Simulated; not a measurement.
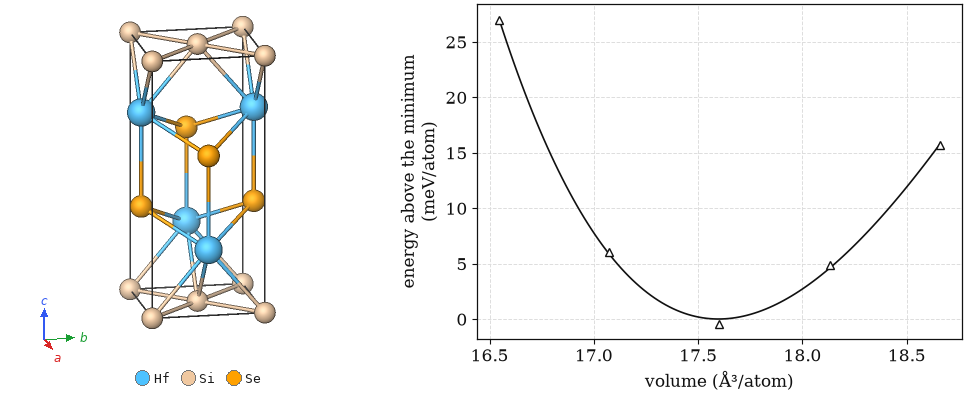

The figure shows the energy above the minimum against volume for HfSiSe, space group P4/nmm (No. 129). The conventional cell is drawn beside the plot.

Structure:
```
CELL_PARAMETERS angstrom
3.57273 0.00000 0.00000
0.00000 3.57273 0.00000
0.00000 0.00000 8.27397
ATOMIC_POSITIONS crystal
Hf 0.00000 0.50000 0.25522
Hf 0.50000 0.00000 0.74478
Si 0.00000 0.00000 0.00000
Si 0.50000 0.50000 0.00000
Se 0.00000 0.50000 0.62088
Se 0.50000 0.00000 0.37912
```

Calculation: third-order Birch-Murnaghan fit to density functional energies at scaled volumes of the given relaxed cell, shape and atoms relaxed at each volume; energies count from the fitted minimum; plane waves with PAW datasets, Γ-centred k mesh. Level: PBEsol, no spin polarisation.

- wave cutoff: 420 eV
- k mesh: 10×10×4
- occupations: Gaussian
- smearing width: 0.1 eV

From this curve and the settings, what does the calculation give for the pressure at the same points?

The pressure falls from 8.83 GPa at volume 16.546 Å³/atom to −3.45 GPa at 18.658 Å³/atom, and changes sign near 17.60 Å³/atom.

```csv
volume (Å³/atom),pressure (GPa)
16.546,8.83
17.074,4.00
17.602,0.01
18.130,-3.03
18.658,-3.45
```

Note: pressure derivative unusual.

Wall-clock times with 6 atoms in the input, where recorded: PBEsol cell relaxation, 1.9 min on 2 threads; PBEsol fixed-volume relaxation (4 runs), 96 s to 4.1 min each on one thread. They ran on Arm Neoverse V1. This isn't a like-for-like benchmark. The hosts were shared, so the times are rough. The program was a development build.
